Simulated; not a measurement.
# Run report: Ti₄N₅, geometry relaxation (part 1 of 3)

Ti₄N₅ (slab, 9 atoms in the cell), computed with DFT PBEsol, scalar-relativistic, plane waves, PAW, no spin polarisation.

The structure derives from an entry of the Crystallography Open Database. The input holds or restrains some coordinates. It belongs to a series of runs on one base structure; here: clean slab, lower half held.

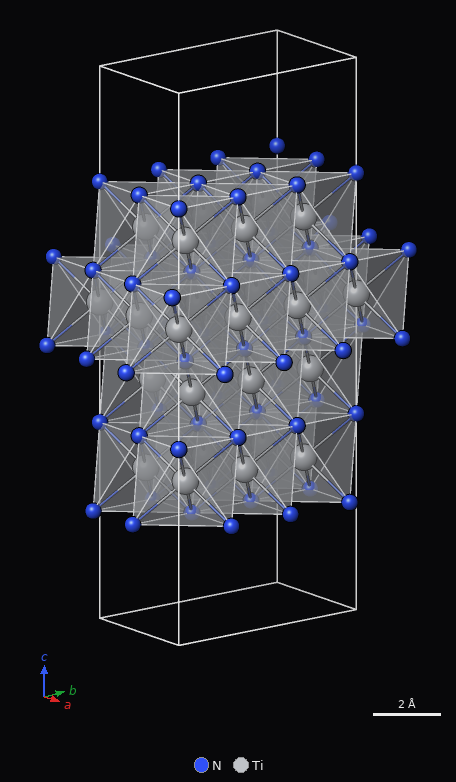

**Figure 1.** The starting structure (polyhedral view of the 2 × 3 repeat of the cell, with the vacuum cut short, seen slightly off an axis; polyhedra are completed across the faces of the cell). An atom can appear more than once, as a periodic image.

**Input file**
```yaml
crystal:
  lattice:
    - [2.9726300472, 0.0, 0.0]
    - [-1.4863150236, 2.5743731369, 0.0]
    - [0.0, 0.0, 26.7085690796]
  atoms:
    - { symbol: "N", position: [0.3333333333, 0.6666666667, 0.318249921] }
    - { symbol: Ti, position: [0.6666666667, 0.3333333333, 0.3636874408] }
    - { symbol: "N", position: [0.0, 0.0, 0.4091249605] }
    - { symbol: Ti, position: [0.3333333333, 0.6666666667, 0.4545624803] }
    - { symbol: "N", position: [0.6666666667, 0.3333333333, 0.5] }
    - { symbol: Ti, position: [0.0, 0.0, 0.5454375197] }
    - { symbol: "N", position: [0.3333333333, 0.6666666667, 0.5908750395] }
    - { symbol: Ti, position: [0.6666666667, 0.3333333333, 0.6363125592] }
    - { symbol: "N", position: [0.0, 0.0, 0.681750079] }
basis:
  ecutwfc: 420
kpoints:
  mp_grid: { grid: [12, 12, 1] }
hamiltonian:
  xc: pbesol
scf:
  occupations: { method: gaussian, width: 0.1 }
output:
  forces: true
  eigenvalues: true
  write_density: true
  write_potential: true
  elf: true
  volumetric_format: npy
relax:
  adjacent_minimum: "off"
  f_tol: 0.03
  max_steps: 70
  constraints: [{ sites: [0, 1, 2, 3] }]
efield:
  axis: 3
  dipole_correction: true
  ramp_width: 0.04
```

Machine: 2 threads of AMD EPYC (Zen 5), 176 GiB of memory available, shared host.

Launch command:
```bash
dft run input.yaml --threads 2 --pin off --max-ram 5120MiB --backend cpu --events-out ev --progress --plain --runs-dir out
```

**Output**
```
Engine: dft, x86_64-unknown-linux-gnu
Pseudopotentials: kind: paw
Pseudopotential: N, paw, valence charge 5, recommended cutoff 420 eV (normal), N.paw
Pseudopotential: Ti, paw, valence charge 12, recommended cutoff 420 eV (normal), Ti.paw
Functional definition: PBEsol
  exchange = pbesol_x
  correlation = pbesol_c
Crystal: 9 atoms, lattice volume = 204.392 Å³
Basis set: ecut = 420 eV, 3905 PW (Γ), exchange–correlation on 40×40×360 points (8 copies of the dense FFT grid, shifted against one another)
Bands: 46, of which v1, the nominal top of the filled ones, is band 37 counted from 1 (36 counted from 0)
Symmetry: 6 space group operations
k-points: 19 of 144 (time reversal used)
Non-local potential: N, projectors of the file, l = 0: 2, l = 1: 2, l = 2: 1
Non-local potential: Ti, projectors of the file, l = 0: 3, l = 1: 2, l = 2: 3, l = 3: 1
PAW form: soft (Blöchl's): semilocal exchange-correlation on the pseudo side does not see the compensation charge
PAW frozen core: N, regenerated for the run's functional, and the local potential with it (the file was generated under x = pbe(κ = 0.804, μ = 0.2195149727645171), c = pbe(β = 0.06672455060314922))
PAW frozen core: Ti, regenerated for the run's functional, and the local potential with it (the file was generated under x = pbe(κ = 0.804, μ = 0.2195149727645171), c = pbe(β = 0.06672455060314922))
PAW one-centre angular grid: N, 110 points (default); XC on 64 Gauss nodes
PAW one-centre angular grid: Ti, 590 points (default); XC on 64 Gauss nodes
Initial density: superposition of atomic densities (neutral atoms: chi_scale 0, normalization atom), corrected by the library's trained network
Initial wavefunctions: pseudopotential atomic-orbital guess
Functional: x = pbesol(κ = 0.804, μ = 0.12345679012345678), c = pbesol(β = 0.046)
SCF iter   1: F=—  HF=-11799.304622 eV  |F-HF|=—  |Δ(HF+E_count)|=         —  Δρ=1.79e-2  dr2=6.02e0  ethr=1.77e-3  p=0.000 e·Å  D=1.31e-13 V/Å  ΔV_dip=-0.00 eV  dr2_dipole=5.03e-6  V_vac-E_F(+/−)=7.88/7.88 eV  ⟨swp⟩=6.1  Hψ=3905  notcnv=0
efield: sawtooth ramp at fractional position 0.9800 (placed from the atoms, in the widest stretch of the axis that holds none; the zero of the levels goes with the place), width 0.0400; the density the first Hamiltonian is built on has a dipole p = 0.000 e·Å; the dipole correction subtracts the counter field D = 1.31e-13 V/Å, which shifts the + side's vacuum level by -0.00 eV against the − side's; the planar-averaged density in the ramp window peaks in size at 3.3e-5 e/Å³
preconditioner: auto → LDOS  [metal: Δε(μ)=0.038 eV  Ē_g=7.983 eV  σ=0.100 eV  W_gap=0.21  n_scr=18 (ndim 8)  ℏωp=16.6 eV  f_vac=0.546  D(μ)=2.76/eV (n_scr^D=12)  β→1.0]
SCF iter   2: F=—  HF=-11799.091582 eV  |F-HF|=—  |Δ(HF+E_count)|=   2.13e-1  Δρ=1.31e-2  dr2=2.11e0  ethr=1.77e-3  p=-0.000 e·Å  D=-2.16e-6 V/Å  ΔV_dip=0.00 eV  dr2_dipole=7.48e-5  V_vac-E_F(+/−)=8.22/8.22 eV  ⟨swp⟩=2.7  Hψ=1524  notcnv=0  defer=57
SCF iter   3: F=—  HF=-11799.005837 eV  |F-HF|=—  |Δ(HF+E_count)|=   8.57e-2  Δρ=3.23e-3  dr2=1.48e-1  ethr=1.77e-3  p=0.000 e·Å  D=1.62e-5 V/Å  ΔV_dip=-0.00 eV  dr2_dipole=4.81e-6  V_vac-E_F(+/−)=8.10/8.10 eV  ⟨swp⟩=2.5  Hψ=1320  notcnv=0  defer=46
SCF iter   4: F=—  HF=-11798.999821 eV  |F-HF|=—  |Δ(HF+E_count)|=   6.02e-3  Δρ=9.62e-4  dr2=9.55e-3  ethr=2.03e-4  p=-0.000 e·Å  D=-2.22e-5 V/Å  ΔV_dip=0.00 eV  dr2_dipole=1.21e-9  V_vac-E_F(+/−)=8.14/8.14 eV  ⟨swp⟩=1.9  Hψ=1251  notcnv=0  defer=44
SCF iter   5: F=—  HF=-11798.999571 eV  |F-HF|=—  |Δ(HF+E_count)|=   2.50e-4  Δρ=2.37e-4  dr2=7.84e-5  ethr=1.31e-5  p=-0.000 e·Å  D=-2.02e-6 V/Å  ΔV_dip=0.00 eV  dr2_dipole=1.16e-7  V_vac-E_F(+/−)=8.15/8.15 eV  ⟨swp⟩=2.3  Hψ=1278  notcnv=0  defer=44
SCF iter   6: F=—  HF=-11798.999646 eV  |F-HF|=—  |Δ(HF+E_count)|=   7.56e-5  Δρ=1.19e-4  dr2=5.99e-5  ethr=3.08e-8  p=-0.000 e·Å  D=-4.94e-6 V/Å  ΔV_dip=0.00 eV  dr2_dipole=2.80e-8  V_vac-E_F(+/−)=8.15/8.15 eV  ⟨swp⟩=26.1  Hψ=11665  notcnv=0
SCF iter   7: F=-11798.999675 eV  HF=-11798.999670 eV  |F-HF|=5.22e-6  |Δ(HF+E_count)|=   2.38e-5  Δρ=4.52e-5  dr2=6.86e-6  ethr=3.08e-8  p=-0.000 e·Å  D=-5.83e-6 V/Å  ΔV_dip=0.00 eV  dr2_dipole=3.94e-11  V_vac-E_F(+/−)=8.16/8.16 eV  ⟨swp⟩=14.7  Hψ=8486  notcnv=0
SCF 1 converged in 7 iterations: F = -11798.999675 eV  dr2 = 6.86e-6
  greatest PAW one-centre occupation: 0.999 electrons in one spin orbital (limit 2), on the Ti atom at site 7 (counted from 0), in its partial waves of l = 0
relax step   1: F+E_penalty+E_count = -11798.99967515 eV  Δ(F+E_penalty+E_count) = +0.000e0 eV  max|allowed force component| = 5.680e0 eV/Å  Δτ_max = 0.0000 Å  (7 SCF iters, dr2 threshold 2.25e-5 eV, accepted)
Initial density: handed on by an earlier stage of this run
Initial wavefunctions: those handed on with the density
iter 1 solved again at ethr=2.48e-3 eV; its pass at ethr=3.10e-3 eV (dr2=1.81e0 eV) is discarded
SCF iter   1: F=—  HF=-11800.167231 eV  |F-HF|=—  |Δ(HF+E_count)|=         —  Δρ=1.93e-2  dr2=1.86e0  ethr=2.48e-3  p=-0.000 e·Å  D=-5.95e-6 V/Å  ΔV_dip=0.00 eV  dr2_dipole=3.77e-1  V_vac-E_F(+/−)=8.20/8.20 eV  ⟨swp⟩=1.0  Hψ=2973  notcnv=0  defer=49
efield: sawtooth ramp at fractional position 0.9800 (handed on by an earlier solve), width 0.0400; the density the first Hamiltonian is built on has a dipole p = -0.000 e·Å; the dipole correction subtracts the counter field D = -5.95e-6 V/Å, which shifts the + side's vacuum level by +0.00 eV against the − side's; the planar-averaged density in the ramp window peaks in size at 4.3e-6 e/Å³
preconditioner: auto → LDOS  [metal: Δε(μ)=0.028 eV  Ē_g=8.112 eV  σ=0.100 eV  W_gap=0.16  n_scr=18 (ndim 8)  ℏωp=16.6 eV  f_vac=0.549  D(μ)=3.35/eV (n_scr^D=14)  β→1.0]
SCF iter   2: F=—  HF=-11800.245785 eV  |F-HF|=—  |Δ(HF+E_count)|=   7.86e-2  Δρ=2.85e-2  dr2=2.60e0  ethr=2.48e-3  p=0.025 e·Å  D=2.20e-2 V/Å  ΔV_dip=-0.59 eV  dr2_dipole=2.31e-1  V_vac-E_F(+/−)=7.56/8.14 eV  ⟨swp⟩=3.1  Hψ=1664  notcnv=0  defer=49
SCF iter   3: F=—  HF=-11799.973356 eV  |F-HF|=—  |Δ(HF+E_count)|=   2.72e-1  Δρ=3.13e-3  dr2=5.44e-2  ethr=2.48e-3  p=0.023 e·Å  D=2.05e-2 V/Å  ΔV_dip=-0.55 eV  dr2_dipole=2.03e-2  V_vac-E_F(+/−)=7.63/8.18 eV  ⟨swp⟩=2.2  Hψ=1493  notcnv=0  defer=49
SCF iter   4: F=—  HF=-11799.964429 eV  |F-HF|=—  |Δ(HF+E_count)|=   8.93e-3  Δρ=1.48e-3  dr2=1.27e-2  ethr=7.45e-5  p=0.012 e·Å  D=1.09e-2 V/Å  ΔV_dip=-0.29 eV  dr2_dipole=3.95e-3  V_vac-E_F(+/−)=7.88/8.17 eV  ⟨swp⟩=3.0  Hψ=1611  notcnv=0  defer=49
SCF iter   5: F=—  HF=-11799.963765 eV  |F-HF|=—  |Δ(HF+E_count)|=   6.64e-4  Δρ=3.08e-4  dr2=3.81e-4  ethr=1.74e-5  p=0.010 e·Å  D=9.22e-3 V/Å  ΔV_dip=-0.25 eV  dr2_dipole=9.57e-5  V_vac-E_F(+/−)=7.92/8.16 eV  ⟨swp⟩=2.0  Hψ=935  notcnv=0  defer=49
SCF iter   6: F=—  HF=-11799.963882 eV  |F-HF|=—  |Δ(HF+E_count)|=   1.17e-4  Δρ=1.47e-4  dr2=4.15e-5  ethr=5.21e-7  p=0.010 e·Å  D=8.75e-3 V/Å  ΔV_dip=-0.23 eV  dr2_dipole=2.32e-6  V_vac-E_F(+/−)=7.93/8.16 eV  ⟨swp⟩=2.8  Hψ=1571  notcnv=0  defer=49
SCF iter   7: F=-11799.963869 eV  HF=-11799.963884 eV  |F-HF|=1.52e-5  |Δ(HF+E_count)|=   2.84e-6  Δρ=6.76e-5  dr2=1.61e-5  ethr=5.69e-8  p=0.010 e·Å  D=8.69e-3 V/Å  ΔV_dip=-0.23 eV  dr2_dipole=2.20e-6  V_vac-E_F(+/−)=7.93/8.16 eV  ⟨swp⟩=26.6  Hψ=10948  notcnv=0
SCF 2 converged in 7 iterations: F = -11799.963869 eV  dr2 = 1.61e-5
relax step   2: F+E_penalty+E_count = -11799.96386926 eV  Δ(F+E_penalty+E_count) = -9.642e-1 eV  max|allowed force component| = 3.204e0 eV/Å  Δτ_max = 0.1807 Å  (7 SCF iters, dr2 threshold 1.00e-4 eV, accepted)
iter 1 solved again at ethr=1.44e-3 eV; its pass at ethr=3.10e-3 eV (dr2=1.05e0 eV) is discarded
SCF iter   1: F=—  HF=-11800.459498 eV  |F-HF|=—  |Δ(HF+E_count)|=         —  Δρ=1.76e-2  dr2=1.06e0  ethr=1.44e-3  p=0.010 e·Å  D=8.69e-3 V/Å  ΔV_dip=-0.23 eV  dr2_dipole=1.96e-1  V_vac-E_F(+/−)=7.85/8.08 eV  ⟨swp⟩=1.1  Hψ=3691  notcnv=0  defer=41
efield: sawtooth ramp at fractional position 0.9800 (handed on by an earlier solve), width 0.0400; the density the first Hamiltonian is built on has a dipole p = 0.010 e·Å; the dipole correction subtracts the counter field D = 8.69e-3 V/Å, which shifts the + side's vacuum level by -0.23 eV against the − side's; the planar-averaged density in the ramp window peaks in size at 5.8e-6 e/Å³
preconditioner: auto → LDOS  [metal: Δε(μ)=0.033 eV  Ē_g=8.124 eV  σ=0.100 eV  W_gap=0.18  n_scr=18 (ndim 8)  ℏωp=16.6 eV  f_vac=0.548  D(μ)=3.29/eV (n_scr^D=14)  β→1.0]
SCF iter   2: F=—  HF=-11800.898328 eV  |F-HF|=—  |Δ(HF+E_count)|=   4.39e-1  Δρ=3.96e-2  dr2=3.97e0  ethr=1.44e-3  p=0.084 e·Å  D=7.41e-2 V/Å  ΔV_dip=-1.98 eV  dr2_dipole=5.66e-3  V_vac-E_F(+/−)=6.17/8.15 eV  ⟨swp⟩=4.8  Hψ=3107  notcnv=0  defer=55  recentre
SCF iter   3: F=—  HF=-11800.319672 eV  |F-HF|=—  |Δ(HF+E_count)|=   5.79e-1  Δρ=9.35e-3  dr2=3.36e-1  ethr=1.44e-3  p=0.057 e·Å  D=5.03e-2 V/Å  ΔV_dip=-1.34 eV  dr2_dipole=2.62e-2  V_vac-E_F(+/−)=6.77/8.11 eV  ⟨swp⟩=4.4  Hψ=2708  notcnv=0  defer=56
SCF iter   4: F=—  HF=-11800.274652 eV  |F-HF|=—  |Δ(HF+E_count)|=   4.50e-2  Δρ=1.32e-3  dr2=1.77e-2  ethr=4.60e-4  p=0.064 e·Å  D=5.63e-2 V/Å  ΔV_dip=-1.50 eV  dr2_dipole=6.91e-3  V_vac-E_F(+/−)=6.63/8.14 eV  ⟨swp⟩=2.8  Hψ=1410  notcnv=0  defer=58
SCF iter   5: F=—  HF=-11800.273433 eV  |F-HF|=—  |Δ(HF+E_count)|=   1.22e-3  Δρ=3.86e-4  dr2=1.25e-3  ethr=2.43e-5  p=0.068 e·Å  D=6.03e-2 V/Å  ΔV_dip=-1.61 eV  dr2_dipole=2.67e-4  V_vac-E_F(+/−)=6.54/8.15 eV  ⟨swp⟩=2.0  Hψ=1331  notcnv=0  defer=58
SCF iter   6: F=—  HF=-11800.273480 eV  |F-HF|=—  |Δ(HF+E_count)|=   4.67e-5  Δρ=2.80e-4  dr2=1.71e-4  ethr=1.71e-6  p=0.068 e·Å  D=6.06e-2 V/Å  ΔV_dip=-1.62 eV  dr2_dipole=2.53e-6  V_vac-E_F(+/−)=6.53/8.15 eV  ⟨swp⟩=2.1  Hψ=1178  notcnv=0  defer=55
SCF iter   7: F=—  HF=-11800.273499 eV  |F-HF|=—  |Δ(HF+E_count)|=   1.98e-5  Δρ=2.02e-4  dr2=9.03e-5  ethr=1.37e-7  p=0.068 e·Å  D=6.05e-2 V/Å  ΔV_dip=-1.61 eV  dr2_dipole=2.75e-6  V_vac-E_F(+/−)=6.54/8.15 eV  ⟨swp⟩=23.4  Hψ=10203  notcnv=0
SCF iter   8: F=—  HF=-11800.273484 eV  |F-HF|=—  |Δ(HF+E_count)|=   1.56e-5  Δρ=1.01e-4  dr2=2.40e-5  ethr=1.24e-7  p=0.068 e·Å  D=6.05e-2 V/Å  ΔV_dip=-1.62 eV  dr2_dipole=5.64e-7  V_vac-E_F(+/−)=6.54/8.15 eV  ⟨swp⟩=15.9  Hψ=9167  notcnv=0
SCF iter   9: F=-11800.273477 eV  HF=-11800.273479 eV  |F-HF|=1.76e-6  |Δ(HF+E_count)|=   4.75e-6  Δρ=2.77e-5  dr2=2.13e-6  ethr=3.29e-8  p=0.068 e·Å  D=6.05e-2 V/Å  ΔV_dip=-1.62 eV  dr2_dipole=1.56e-7  V_vac-E_F(+/−)=6.54/8.15 eV  ⟨swp⟩=15.6  Hψ=8887  notcnv=0
SCF 3 converged in 9 iterations: F = -11800.273477 eV  dr2 = 2.13e-6
relax step   3: F+E_penalty+E_count = -11800.27347734 eV  Δ(F+E_penalty+E_count) = -3.096e-1 eV  max|allowed force component| = 1.004e0 eV/Å  Δτ_max = 0.1647 Å  (9 SCF iters, dr2 threshold 1.00e-4 eV, accepted)
```
